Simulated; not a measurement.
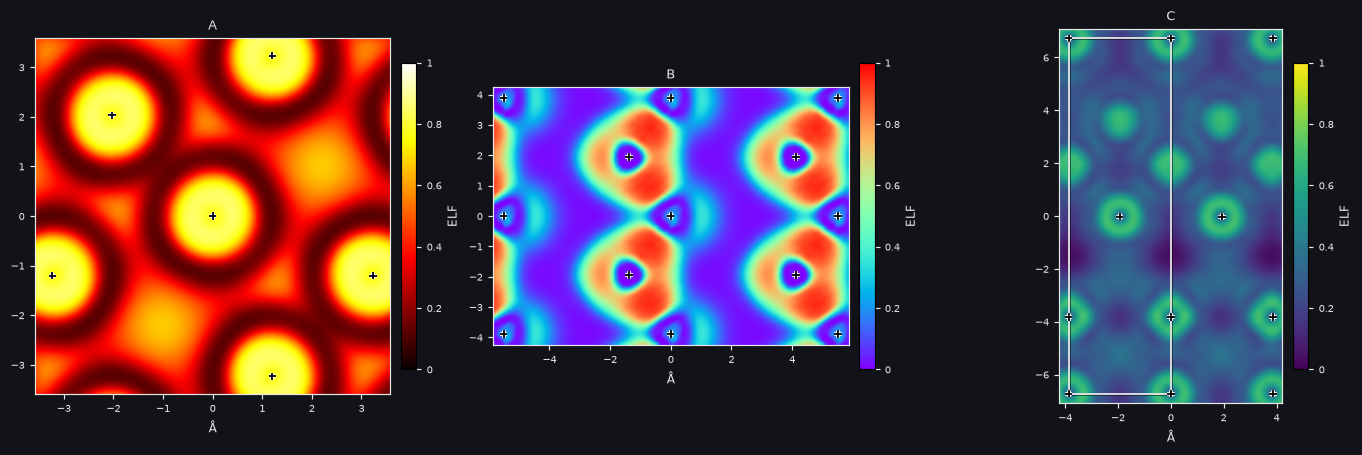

The electron localisation function of 3 systems, each on a plane through atoms (crosses mark nuclei in the plane).

Method: DFT PBE, scalar-relativistic, plane waves, PAW.

System 1: Ir (interface cell), the (011̄) plane of the calculation cell. Computed without spin polarisation.

System 2: AlP, the (110) plane of the conventional cell. Space group F-43m.

```xyz
8
Lattice="5.5068 0.0000 0.0000 0.0000 0.0000 -5.5068 0.0000 5.5068 0.0000" Properties=species:S:1:pos:R:3 pbc="T T T"
Al    2.7534    0.0000   -2.7534
Al    0.0000    2.7534   -2.7534
Al    0.0000    0.0000    0.0000
Al    2.7534    2.7534    0.0000
P     4.1301    1.3767   -4.1301
P     1.3767    4.1301   -4.1301
P     1.3767    1.3767   -1.3767
P     4.1301    4.1301   -1.3767
```

System 3: Hf2Si, the (001) plane of the conventional cell. Space group I4/mcm; a structure from a database of computed crystals, not necessarily the ambient phase; computed pressure about 8 GPa in this cell.

**Match each panel to its system.**

Panel A is system 3, Hf2Si: the plane holds Hf. Hf–Hf (2.87 Å): the ELF is about 0.15 at the midpoint: no localised pair shows between them. Panel B is system 2, AlP: the plane holds Al and P. Al–P (2.38 Å): the ELF peaks at about 0.95 between the atoms; a covalent bond. Panel C is system 1, Ir: the plane holds Ir.

Cost: 3 timed runs behind this (PBE cell relaxation; inputs of 2 to 18 atoms) took 6.6 s to 11 min of wall time each, on 1 to 4 threads of AMD EPYC 7R43 (Zen 3) or Arm Neoverse V1. Launch command of the longest: `dft run input.yaml --threads 4 --pin off --max-ram 11264MiB --backend cpu --events-out ev --progress --plain --runs-dir out`. The hosts were shared with other jobs. The program was a development build.
